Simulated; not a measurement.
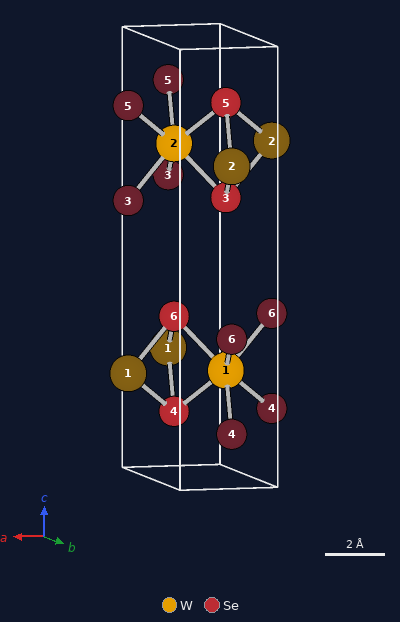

The input geometry (ball-and-stick view of the cell of the calculation, seen at an oblique angle; neighbours outside the cell are drawn fainter; atoms are numbered from 1 in the order of the input). An atom can appear more than once, as a periodic image. Near neighbours in the periodic cell (some may lie outside the picture): W has 6 Se at 2.56 Å; Se has 3 W at 2.56 Å.

**WSe₂: geometry relaxation (part 1 of 3)**

The run: geometry relaxation of WSe₂ (P6₃/mmc, 6 atoms in the cell). Method and program: DFT PBE, scalar-relativistic, plane waves, PAW, spin-polarised.

The structure derives from an entry of the Crystallography Open Database. It belongs to a series of runs on one base structure; here: volume × 1.040. Figures and captions count atoms from 1; the log counts them from 0 in places.

What the program printed:
```
Engine: dft, aarch64-unknown-linux-gnu
Pseudopotentials: kind: paw
Pseudopotential: W, paw, valence charge 14, recommended cutoff 420 eV (normal), W.paw
Pseudopotential: Se, paw, valence charge 16, recommended cutoff 420 eV (normal), Se.paw
Functional definition: PBE
  parameter kappa = 0.804
  parameter beta = 0.06672455060314922
  exchange = pbe_x(kappa = kappa, mu = beta*pi^2/3)
  correlation = pbe_c(beta = beta)
Crystal: 6 atoms, lattice volume = 151.647 Å³
Basis set: ecut = 420 eV, 2993 PW (Γ), exchange–correlation on 48×48×216 points (8 copies of the dense FFT grid, shifted against one another)
Bands: 56, of which v1, the nominal top of the filled ones, is band 46 counted from 1 (45 counted from 0)
Symmetry: 24 space group operations
Space group: P63/mmc (ITA 194), of the structure as read, at distance tolerance 5.3e-5 Å
Magnetic group: BNS 194.263 (UNI 1493), of the structure as read, at distance tolerance 5.3e-5 Å
k-points: 28 of 200
Non-local potential: W, projectors of the file, l = 0: 3, l = 1: 2, l = 2: 2, l = 3: 1
Non-local potential: Se, projectors of the file, l = 0: 2, l = 1: 2, l = 2: 3, l = 3: 1
PAW form: soft (Blöchl's): semilocal exchange-correlation on the pseudo side does not see the compensation charge
PAW one-centre angular grid: W, 590 points (default); XC on 64 Gauss nodes
PAW one-centre angular grid: Se, 590 points (default); XC on 64 Gauss nodes
Initial density: superposition of atomic densities (chi_scale 0.1, normalization cell)
Starting moments: Σ|m| = 0.1 μB on 2 of 6 sites
Initial wavefunctions: pseudopotential atomic-orbital guess
Functional: x = pbe(κ = 0.804, μ = 0.2195149727645171), c = pbe(β = 0.06672455060314922)
iter 1 solved again at ethr=2.01e-3 eV; its pass at ethr=3.10e-3 eV (dr2=1.85e0 eV) is discarded
SCF iter   1: F=—  HF=-42649.918188 eV  |F-HF|=—  |Δ(HF+E_count)|=         —  Δρ=1.60e-2 (↑1.60e-2 ↓1.56e-2)  dr2=1.87e0  dr2_m=4.98e-4  M=0.000 μB ∫|m|=0.055 μB  β_m=0.30  ethr=2.01e-3  ⟨swp⟩=1.0  Hψ=15630  notcnv=0
Mixer restart at iter 1: flushing history
preconditioner: auto → Resta (q_TF=auto, 2.510 Å⁻¹)  ε∞=5.1  [insulator: Δε(μ)=1.655 eV  Ē_g=8.887 eV  σ=0.050 eV  W_gap=1.00  n_scr=54 (ndim 8)  ℏωp=18.1 eV  f_vac=0.207  D(μ)=0.00/eV (n_scr^D=0)  ε∞_Penn≈5.1]
spin=Collinear: Resta preconditioning applied to the charge; magnetization (m = ρ↑ − ρ↓) channel mixes plain (no charge-response kernel on spin).
SCF iter   2: F=—  HF=-42649.558785 eV  |F-HF|=—  |Δ(HF+E_count)|=   3.59e-1  Δρ=1.14e-2 (↑1.14e-2 ↓1.12e-2)  dr2=1.01e0  dr2_m=2.76e-4  M=0.000 μB ∫|m|=0.047 μB  β_m=0.64  ethr=2.01e-3  ⟨swp⟩=2.0  Hψ=3690  notcnv=0
SCF iter   3: F=—  HF=-42649.316728 eV  |F-HF|=—  |Δ(HF+E_count)|=   2.42e-1  Δρ=2.01e-3 (↑2.00e-3 ↓2.01e-3)  dr2=5.95e-2  dr2_m=2.09e-5  M=0.000 μB ∫|m|=0.020 μB  β_m=0.72  ethr=1.10e-3  ⟨swp⟩=3.0  Hψ=4676  notcnv=0  defer=2
SCF iter   4: F=—  HF=-42649.307684 eV  |F-HF|=—  |Δ(HF+E_count)|=         —  Δρ=7.09e-4 (↑7.09e-4 ↓6.86e-4)  dr2=6.25e-3  dr2_m=8.50e-6  M=0.000 μB ∫|m|=0.006 μB  β_m=0.72  ethr=6.47e-5  ⟨swp⟩=2.2  Hψ=5939  notcnv=0  defer=119
SCF iter   5: F=—  HF=-42649.308738 eV  |F-HF|=—  |Δ(HF+E_count)|=   1.05e-3  Δρ=4.50e-4 (↑4.50e-4 ↓4.17e-4)  dr2=2.43e-3  dr2_m=1.37e-6  M=0.000 μB ∫|m|=0.003 μB  β_m=0.86  ethr=6.79e-6  ⟨swp⟩=2.0  Hψ=5496  notcnv=0  defer=120
SCF iter   6: F=—  HF=-42649.310390 eV  |F-HF|=—  |Δ(HF+E_count)|=   1.65e-3  Δρ=1.61e-4 (↑1.61e-4 ↓1.59e-4)  dr2=3.99e-4  dr2_m=1.25e-7  M=0.000 μB ∫|m|=0.001 μB  β_m=0.87  ethr=2.64e-6  ⟨swp⟩=2.1  Hψ=4225  notcnv=0  defer=126
SCF iter   7: F=—  HF=-42649.310696 eV  |F-HF|=—  |Δ(HF+E_count)|=   3.06e-4  Δρ=5.81e-5 (↑5.81e-5 ↓5.51e-5)  dr2=5.21e-5  dr2_m=6.56e-9  M=0.000 μB ∫|m|=0.000 μB  β_m=0.94  ethr=4.34e-7  ⟨swp⟩=2.0  Hψ=5635  notcnv=0  defer=126
SCF iter   8: F=—  HF=-42649.310742 eV  |F-HF|=—  |Δ(HF+E_count)|=   4.61e-5  Δρ=2.10e-5 (↑1.96e-5 ↓2.10e-5)  dr2=4.55e-6  dr2_m=2.37e-9  M=0.000 μB ∫|m|=0.000 μB  β_m=0.93  ethr=5.66e-8  ⟨swp⟩=2.3  Hψ=4266  notcnv=0  defer=126
SCF iter   9: F=—  HF=-42649.310747 eV  |F-HF|=—  |Δ(HF+E_count)|=   4.55e-6  Δρ=1.08e-5 (↑1.04e-5 ↓1.08e-5)  dr2=1.79e-6  dr2_m=6.26e-11  M=0.000 μB ∫|m|=0.000 μB  β_m=0.96  ethr=4.95e-9  ⟨swp⟩=2.1  Hψ=5386  notcnv=0  defer=127
SCF iter  10: F=—  HF=-42649.310747 eV  |F-HF|=—  |Δ(HF+E_count)|=   5.27e-7  Δρ=1.36e-6 (↑1.33e-6 ↓1.36e-6)  dr2=1.99e-8  dr2_m=2.56e-12  M=0.000 μB ∫|m|=0.000 μB  β_m=0.98  ethr=1.95e-9  ⟨swp⟩=2.0  Hψ=3934  notcnv=0  defer=127
SCF iter  11: F=-42649.310747 eV  HF=-42649.310747 eV  |F-HF|=2.07e-8  |Δ(HF+E_count)|=   2.65e-8  Δρ=1.16e-6 (↑1.16e-6 ↓1.12e-6)  dr2=2.51e-8  dr2_m=5.39e-13  M=0.000 μB ∫|m|=0.000 μB  ethr=2.16e-11  ⟨swp⟩=11.2  Hψ=20336  notcnv=0
WARN: the starting moments were not kept: the SCF closed with an absolute magnetisation of 1.9e-6 μB, where they sum to 0.1 μB in size (2 sites). That is at most 0.1 of that sum. Measured as dr2_m measures the in/out step, that magnetisation stands 1.6e-13 eV from none, at or under the dr2_threshold of 1.0e-7 eV: it is no larger than a step whose dr2_m would equal this threshold. The system may hold no moment; this SCF shows only that its start led to no more than that. To try another start: raise the starting moments (crystal.atoms[].spin, magnetization.per_species, magnetization.initial_magnetization, or on a non-collinear deck that types none of these the spinor_matrix: blocks that start its atoms; where the total moment is fixed, keep their sum and leave initial_magnetization as it is; typed ones take the place of any that the run laid by itself, positive ones on a crystal's lanthanoids without a Hubbard term where scf.initial_density.shell_occupations: [] is typed) or, if the notice of its spin-set hold's release reads "site moments contracting" or "site moments show no strong build", lengthen the hold (scf.mixing.spin_hold: { on: { confirm: 4 } }). Each may lead to a state that holds a moment. A second SCF, from the converged charge density, with the starting moments and any scf.initial_density.shell_occupations laid on it anew, would have followed, and was not run: the deck does not ask for one (magnetization.retry_lost_moments is false, the default). To let it run, set magnetization.retry_lost_moments: true and run the deck again, where that key's refused combinations let it; where memory then withholds it, that run's warning says so.
SCF 1 converged in 11 iterations: F = -42649.310747 eV  dr2 = 2.51e-8
  greatest PAW one-centre occupation: 1.000 electrons in one spin orbital (limit 2), on the Se atom at site 5 (counted from 0), in its partial waves of l = 2
relax step   1: F+E_penalty+E_count = -42649.31074733 eV  Δ(F+E_penalty+E_count) = +0.000e0 eV  max|allowed force component| = 3.078e-1 eV/Å  Δτ_max = 0.0000 Å  P = -2.047 GPa  Ω = 151.647 Å³  fix = [volume]  reactions: volume -2.047 GPa  (11 SCF iters, dr2 threshold 1.00e-7 eV, accepted)
Basis set: ecut = 420 eV, 3005 PW (Γ), exchange–correlation on 48×48×216 points (8 copies of the dense FFT grid, shifted against one another)
Initial density: handed on by an earlier stage of this run
Starting moments: Σ|m| = 0.1 μB on 2 of 6 sites; this step starts from the density that it was given
Initial wavefunctions: those handed on with the density
iter 1 solved again at ethr=1.40e-5 eV; its pass at ethr=3.10e-3 eV (dr2=1.29e-2 eV) is discarded
SCF iter   1: F=—  HF=-42649.301212 eV  |F-HF|=—  |Δ(HF+E_count)|=         —  Δρ=1.66e-3 (↑1.66e-3 ↓1.66e-3)  dr2=1.63e-2  dr2_m=1.96e-7  M=0.000 μB ∫|m|=0.000 μB  β_m=0.30  ethr=1.40e-5  ⟨swp⟩=2.0  Hψ=15321  notcnv=0
preconditioner: auto → Resta (q_TF=auto, 2.510 Å⁻¹)  ε∞=5.2  [insulator: Δε(μ)=1.717 eV  Ē_g=8.857 eV  σ=0.050 eV  W_gap=1.00  n_scr=54 (ndim 8)  ℏωp=18.1 eV  f_vac=0.245  D(μ)=0.00/eV (n_scr^D=0)  ε∞_Penn≈5.2]
spin=Collinear: Resta preconditioning applied to the charge; magnetization (m = ρ↑ − ρ↓) channel mixes plain (no charge-response kernel on spin).
SCF iter   2: F=—  HF=-42649.304502 eV  |F-HF|=—  |Δ(HF+E_count)|=   3.29e-3  Δρ=1.23e-3 (↑1.23e-3 ↓1.23e-3)  dr2=9.34e-3  dr2_m=1.12e-7  M=0.000 μB ∫|m|=0.000 μB  β_m=0.65  ethr=1.40e-5  ⟨swp⟩=1.1  Hψ=3140  notcnv=0
SCF iter   3: F=—  HF=-42649.306347 eV  |F-HF|=—  |Δ(HF+E_count)|=   1.84e-3  Δρ=2.16e-4 (↑2.15e-4 ↓2.16e-4)  dr2=4.61e-4  dr2_m=4.90e-10  M=0.000 μB ∫|m|=0.000 μB  β_m=0.72  ethr=1.02e-5  ⟨swp⟩=2.0  Hψ=4668  notcnv=0
SCF iter   4: F=—  HF=-42649.306703 eV  |F-HF|=—  |Δ(HF+E_count)|=   3.56e-4  Δρ=8.70e-5 (↑8.70e-5 ↓8.70e-5)  dr2=6.31e-5  dr2_m=3.74e-10  M=0.000 μB ∫|m|=0.000 μB  β_m=0.86  ethr=5.01e-7  ⟨swp⟩=2.1  Hψ=4134  notcnv=0
SCF iter   5: F=—  HF=-42649.306728 eV  |F-HF|=—  |Δ(HF+E_count)|=   2.54e-5  Δρ=3.83e-5 (↑3.83e-5 ↓3.83e-5)  dr2=1.84e-5  dr2_m=1.14e-11  M=0.000 μB ∫|m|=0.000 μB  β_m=0.93  ethr=6.86e-8  ⟨swp⟩=2.1  Hψ=5804  notcnv=0
SCF iter   6: F=—  HF=-42649.306732 eV  |F-HF|=—  |Δ(HF+E_count)|=   3.93e-6  Δρ=1.33e-5 (↑1.33e-5 ↓1.33e-5)  dr2=4.38e-6  dr2_m=5.58e-13  M=0.000 μB ∫|m|=0.000 μB  β_m=0.93  ethr=1.99e-8  ⟨swp⟩=3.0  Hψ=6316  notcnv=0
SCF iter   7: F=—  HF=-42649.306733 eV  |F-HF|=—  |Δ(HF+E_count)|=   8.93e-7  Δρ=6.26e-6 (↑6.25e-6 ↓6.26e-6)  dr2=6.34e-7  dr2_m=3.22e-13  M=0.000 μB ∫|m|=0.000 μB  β_m=0.96  ethr=4.76e-9  ⟨swp⟩=2.0  Hψ=3840  notcnv=0
SCF iter   8: F=-42649.306733 eV  HF=-42649.306733 eV  |F-HF|=5.03e-9  |Δ(HF+E_count)|=   2.83e-7  Δρ=1.84e-6 (↑1.84e-6 ↓1.84e-6)  dr2=5.12e-8  dr2_m=2.54e-14  M=0.000 μB ∫|m|=0.000 μB  ethr=6.52e-10  ⟨swp⟩=7.8  Hψ=20198  notcnv=0
the starting moments were not kept: the SCF closed with an absolute magnetisation of 1.7e-7 μB, where they sum to 0.1 μB in size (2 sites). That is at most 0.1 of that sum. Measured as dr2_m measures the in/out step, that magnetisation stands 1.9e-15 eV from none, at or under the dr2_threshold of 6.0e-7 eV: it is no larger than a step whose dr2_m would equal this threshold.
SCF 2 converged in 8 iterations: F = -42649.306733 eV  dr2 = 5.12e-8
  greatest PAW one-centre occupation: 1.000 electrons in one spin orbital (limit 2), on the Se atom at site 4 (counted from 0), in its partial waves of l = 2
relax step   2: F+E_penalty+E_count = -42649.30673332 eV  Δ(F+E_penalty+E_count) = +4.014e-3 eV  max|allowed force component| = 4.461e-1 eV/Å  Δτ_max = 0.0579 Å  P = +1.795 GPa  Ω = 151.647 Å³  energy of the carried Pulay correction = +7.043e-18 eV  fix = [volume]  (8 SCF iters, dr2 threshold 6.00e-7 eV, rejected (line search))
Basis set: ecut = 420 eV, 3017 PW (Γ), exchange–correlation on 48×48×216 points (8 copies of the dense FFT grid, shifted against one another)
iter 1 solved again at ethr=3.82e-6 eV; its pass at ethr=3.10e-3 eV (dr2=3.51e-3 eV) is discarded
SCF iter   1: F=—  HF=-42649.323018 eV  |F-HF|=—  |Δ(HF+E_count)|=         —  Δρ=9.15e-4 (↑9.15e-4 ↓9.14e-4)  dr2=3.62e-3  dr2_m=4.25e-8  M=0.000 μB ∫|m|=0.000 μB  β_m=0.65  ethr=3.82e-6  ⟨swp⟩=2.1  Hψ=14734  notcnv=0
preconditioner: auto → Resta (q_TF=auto, 2.510 Å⁻¹)  ε∞=5.3  [insulator: Δε(μ)=1.717 eV  Ē_g=8.709 eV  σ=0.050 eV  W_gap=1.00  n_scr=54 (ndim 8)  ℏωp=18.1 eV  f_vac=0.234  D(μ)=0.00/eV (n_scr^D=0)  ε∞_Penn≈5.3]
spin=Collinear: Resta preconditioning applied to the charge; magnetization (m = ρ↑ − ρ↓) channel mixes plain (no charge-response kernel on spin).
SCF iter   2: F=—  HF=-42649.324798 eV  |F-HF|=—  |Δ(HF+E_count)|=   1.78e-3  Δρ=4.42e-4 (↑4.42e-4 ↓4.42e-4)  dr2=1.43e-3  dr2_m=9.46e-9  M=0.000 μB ∫|m|=0.000 μB  β_m=0.63  ethr=3.82e-6  ⟨swp⟩=2.9  Hψ=5652  notcnv=0
SCF iter   3: F=—  HF=-42649.326729 eV  |F-HF|=—  |Δ(HF+E_count)|=   1.93e-3  Δρ=2.82e-4 (↑2.82e-4 ↓2.82e-4)  dr2=9.44e-4  dr2_m=2.22e-9  M=0.000 μB ∫|m|=0.000 μB  β_m=0.82  ethr=1.55e-6  ⟨swp⟩=2.1  Hψ=3797  notcnv=0
SCF iter   4: F=—  HF=-42649.327565 eV  |F-HF|=—  |Δ(HF+E_count)|=   8.36e-4  Δρ=6.98e-5 (↑6.98e-5 ↓6.98e-5)  dr2=5.36e-5  dr2_m=4.40e-12  M=0.000 μB ∫|m|=0.000 μB  β_m=0.74  ethr=1.03e-6  ⟨swp⟩=2.7  Hψ=6104  notcnv=0
SCF iter   5: F=—  HF=-42649.327499 eV  |F-HF|=—  |Δ(HF+E_count)|=   6.58e-5  Δρ=3.76e-5 (↑3.76e-5 ↓3.76e-5)  dr2=1.25e-5  dr2_m=3.59e-13  M=0.000 μB ∫|m|=0.000 μB  β_m=0.87  ethr=5.83e-8  ⟨swp⟩=2.0  Hψ=5602  notcnv=0
SCF iter   6: F=—  HF=-42649.327541 eV  |F-HF|=—  |Δ(HF+E_count)|=   4.16e-5  Δρ=1.50e-5 (↑1.50e-5 ↓1.50e-5)  dr2=3.69e-6  dr2_m=5.43e-14  M=0.000 μB ∫|m|=0.000 μB  β_m=0.94  ethr=1.36e-8  ⟨swp⟩=2.0  Hψ=4480  notcnv=0
SCF iter   7: F=—  HF=-42649.327546 eV  |F-HF|=—  |Δ(HF+E_count)|=   5.29e-6  Δρ=2.25e-6 (↑2.25e-6 ↓2.25e-6)  dr2=1.21e-7  dr2_m=1.22e-14  M=0.000 μB ∫|m|=0.000 μB  β_m=0.97  ethr=4.01e-9  ⟨swp⟩=2.3  Hψ=4446  notcnv=0
SCF iter   8: F=—  HF=-42649.327546 eV  |F-HF|=—  |Δ(HF+E_count)|=   6.90e-8  Δρ=7.01e-7 (↑7.01e-7 ↓7.01e-7)  dr2=7.56e-9  dr2_m=7.80e-15  M=0.000 μB ∫|m|=0.000 μB  β_m=0.98  ethr=1.32e-10  ⟨swp⟩=2.5  Hψ=5090  notcnv=0
SCF iter   9: F=—  HF=-42649.327546 eV  |F-HF|=—  |Δ(HF+E_count)|=   8.16e-9  Δρ=2.00e-7 (↑2.00e-7 ↓2.00e-7)  dr2=3.42e-10  dr2_m=1.75e-16  M=0.000 μB ∫|m|=0.000 μB  β_m=0.99  ethr=8.22e-12  ⟨swp⟩=2.4  Hψ=5000  notcnv=0
SCF iter  10: F=—  HF=-42649.327546 eV  |F-HF|=—  |Δ(HF+E_count)|=  6.48e-10  Δρ=3.08e-8 (↑3.07e-8 ↓3.08e-8)  dr2=5.29e-12  dr2_m=1.64e-17  M=0.000 μB ∫|m|=0.000 μB  β_m=1.00  ethr=1.00e-12  ⟨swp⟩=2.0  Hψ=4000  notcnv=0
SCF iter  11: F=-42649.327546 eV  HF=-42649.327546 eV  |F-HF|=0.00e0  |Δ(HF+E_count)|=  2.18e-11  Δρ=1.75e-8 (↑1.75e-8 ↓1.75e-8)  dr2=5.34e-12  dr2_m=8.17e-19  M=0.000 μB ∫|m|=0.000 μB  ethr=1.00e-12  ⟨swp⟩=4.8  Hψ=12909  notcnv=0
the search or the solves at the SCF's close seem to have found levels that the self-consistency loop had missed (the run counts 2). By its estimate they hold under 1e-12 electrons; where the run keeps them, the occupations were computed again with them
the starting moments were not kept: the SCF closed with an absolute magnetisation of 1.3e-9 μB, where they sum to 0.1 μB in size (2 sites). That is at most 0.1 of that sum. Measured as dr2_m measures the in/out step, that magnetisation stands 9.4e-20 eV from none, at or under the dr2_threshold of 2.4e-10 eV: it is no larger than a step whose dr2_m would equal this threshold.
SCF 3 converged in 11 iterations: F = -42649.327546 eV  dr2 = 5.34e-12
```

Run time: the PBE fixed-volume relaxation behind this (6 atoms in its input) needed 45 s on 4 threads of Arm Neoverse V2, with a peak memory of 0.75 GiB. Command: `dft run input.yaml --threads 4 --pin off --max-ram 7168MiB --backend cpu --events-out ev --progress --plain --runs-dir out`. The host was shared, and the program was a development build.
